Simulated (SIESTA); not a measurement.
**A series of single points on TlBr**

System: TlBr (Pm-3m, 2 atoms in the cell).
Method: Kohn-Sham DFT of a periodic cell, PBEsol, PseudoDojo 0.4 standard, converted to PSML, no spin polarisation (SIESTA 5.4.2).

The 7 runs differ only in the geometry, by an even scaling of the cell at fixed fractional positions. The structure derives from an entry of the Crystallography Open Database.

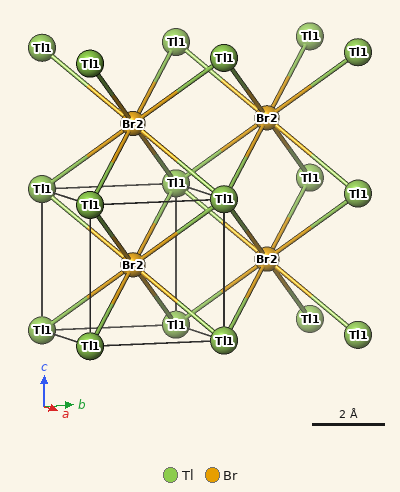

Figure 1. The structure of run 4 (ball-and-stick view of the cell of the calculation, repeated 1 × 2 × 2, seen slightly off an axis; atoms are numbered from 1 in the order of the input). An atom can appear more than once, as a periodic image.

### Input of run 4
```
SystemName                      TlBr
SystemLabel                     TlBr
NumberOfSpecies                 2
NumberOfAtoms                   2
%block ChemicalSpeciesLabel
  1  81 Tl
  2  35 Br
%endblock ChemicalSpeciesLabel

LatticeConstant                 1.0 Ang
%block LatticeVectors
     3.9800000000     0.0000000000     0.0000000000
     0.0000000000     3.9800000000     0.0000000000
     0.0000000000     0.0000000000     3.9800000000
%endblock LatticeVectors
AtomicCoordinatesFormat         Fractional
%block AtomicCoordinatesAndAtomicSpecies
     0.0000000000     0.0000000000     0.0000000000  1  Tl
     0.5000000000     0.5000000000     0.5000000000  2  Br
%endblock AtomicCoordinatesAndAtomicSpecies

%block kgrid.MonkhorstPack
    7   0   0  0.0
    0   7   0  0.0
    0   0   7  0.0
%endblock kgrid.MonkhorstPack
XC.Functional                   GGA
XC.Authors                      PBEsol
PAO.BasisSize                   DZP
PAO.EnergyShift                 0.003 Ry
Mesh.Cutoff                     500 Ry
OccupationFunction              FD
ElectronicTemperature           0.05 eV
MaxSCFIterations                120
SCF.MustConverge                false
SCF.Mixer.Method                Pulay
SCF.Mixer.Weight                0.25
SCF.Mixer.History               8
SCF.DM.Tolerance                5.0e-05
SCF.H.Tolerance                 1.0e-03 eV
WriteForces                     true
Charge.Mulliken                 end
%block PAO.Basis
  Tl 4
  n=6 0 2
    6.602 0.000
  n=6 1 2
    9.500 0.000
  n=5 2 2
    4.502 0.000
  n=6 2 1
    9.500
%endblock PAO.Basis
```

Command:
```bash
siesta < TlBr.fdf > TlBr.out 2>&1
```

Run 6 differs from it as follows:
```diff
-     3.9800000000     0.0000000000     0.0000000000
-     0.0000000000     3.9800000000     0.0000000000
-     0.0000000000     0.0000000000     3.9800000000
+     4.0323744272     0.0000000000     0.0000000000
+     0.0000000000     4.0323744272     0.0000000000
+     0.0000000000     0.0000000000     4.0323744272
```

### Results, with one run withheld

```csv
run,volume per atom (Å³),"free energy per atom, from the lowest run given (meV)",pressure (GPa),gap on the mesh (eV)
1,29.631,0.92,0.55,2.15
2,30.262,0.00,−0.07,2.18
3,30.892,1.36,−0.60,2.21
4,31.522,4.67,−1.05,2.23
5,32.153,9.70,−1.50,2.26
6,32.783,?,?,?
7,33.414,24.44,−2.20,2.31
```

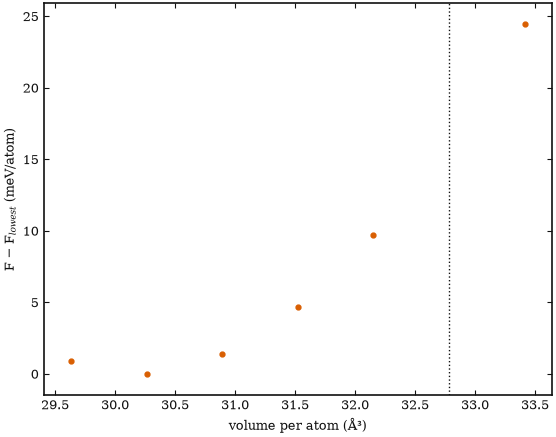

Figure 2. Free energy per atom of the runs given; the dotted line marks run 6.

Fit the runs given and predict run 6.

A cubic polynomial in V^(−2/3) (the Birch–Murnaghan form), fitted to the 6 runs given, misses them by at most 0.02 meV per atom. With x = V^(−2/3) − 0.10075 Å⁻², it reads F = 3.1068 − 2582.4 x + 5.3558e+05 x² + 1.0334e+06 x³ (meV per atom). At run 6 it gives 16.37 meV per atom, and the run itself gives 16.40. The slope of the fit gives a pressure −dF/dV of −1.88 GPa there, and the run prints −1.88 GPa. The fit has its minimum at 30.188 Å³ per atom, where V d²F/dV² gives 27.3 GPa: the bulk modulus at this level, since symmetry fixes the shape and the positions. The gap on the mesh goes, without turning, from 2.15 eV in run 1 to 2.31 eV in run 7; run 6 has 2.28 eV. These are gaps of this functional on this mesh, which can miss the band edges; they aren't the measured gap.

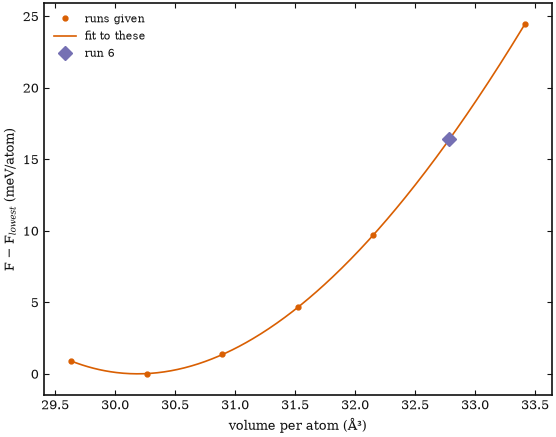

Figure 3. The fit and the withheld run.

### Some lines of the output (run 6)
```
[...]
outcell: Cell volume (Ang**3)        :     65.5666
stepf: Fermi-Dirac step function
siesta: Etot    =     -2079.974111
siesta: FreeEng =     -2079.974111
        iscf     Eharris(eV)        E_KS(eV)     FreeEng(eV)     dDmax    Ef(eV) dHmax(eV)
siesta: E_KS(eV) =            -2080.3147
siesta: E_KS - E_eggbox =     -2080.3147
siesta: Etot    =     -2080.314653
siesta: FreeEng =     -2080.314653
siesta:         Fermi =      -4.777063
siesta: Cell volume =         65.566584 Ang**3
    Orbital volume contribution        =           2.486985 eV
```

Notes: Points of doubt noted for this run: mulliken charges of long orbitals. Spin–orbit coupling is left out, which matters for Tl. With a small basis of atomic orbitals these values can differ much from converged plane-wave results.

Timing: 7 timed runs behind this (PBEsol single point; inputs of 2 atoms) took 26 to 33 s of wall time each (median 29 s), on one thread of Arm Neoverse V2. Launch command of the longest: `siesta TlBr.fdf > TlBr.out 2>&1`. The hosts were shared with other jobs, which can slow a run.
